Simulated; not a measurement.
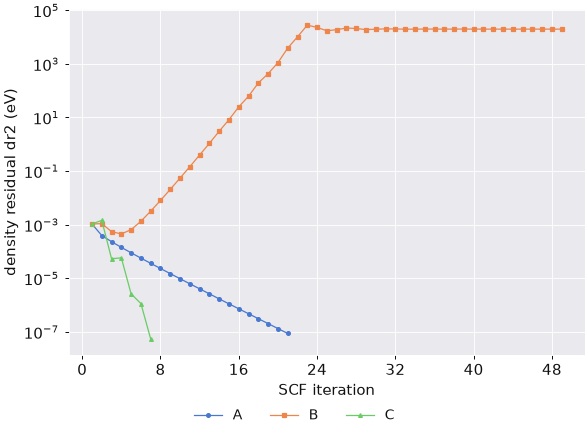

The same cell was run with different SCF settings; each curve is one run.
System: CaSiSnO$_{5}$ (C2/c, 16 atoms in the cell).
Method: DFT, PBE, PAW, plane waves, scalar-relativistic; cutoff 420 eV, 3×3×3 k-mesh, Fermi–Dirac smearing of 0.05 eV.
All start from atomic densities corrected by a trained network.
Iteration limit: 100.

Match the curves to the settings.
1. linear mixing, beta 0.7, no preconditioner
2. Anderson, beta 0.8, history 4, no preconditioner
3. linear mixing, beta 0.2, no preconditioner

Answer. A is 3 (linear mixing, beta 0.2, no preconditioner): it converged in 21 iterations.
B is 1 (linear mixing, beta 0.7, no preconditioner): it was cut off by the time limit at iteration 49 (the residual grew by about 7 orders of magnitude and ended in a two-step oscillation of the energy, not drawn).
C is 2 (Anderson, beta 0.8, history 4, no preconditioner): it converged in 7 iterations.

Run times: 3 timed runs behind this (inputs of 16 atoms; 1 unconverged or failed) lasted 5 s to 3.7 min of wall time each, on 2 threads of Arm Neoverse V1. The hosts were shared, so the times are rough. The program was a development build.
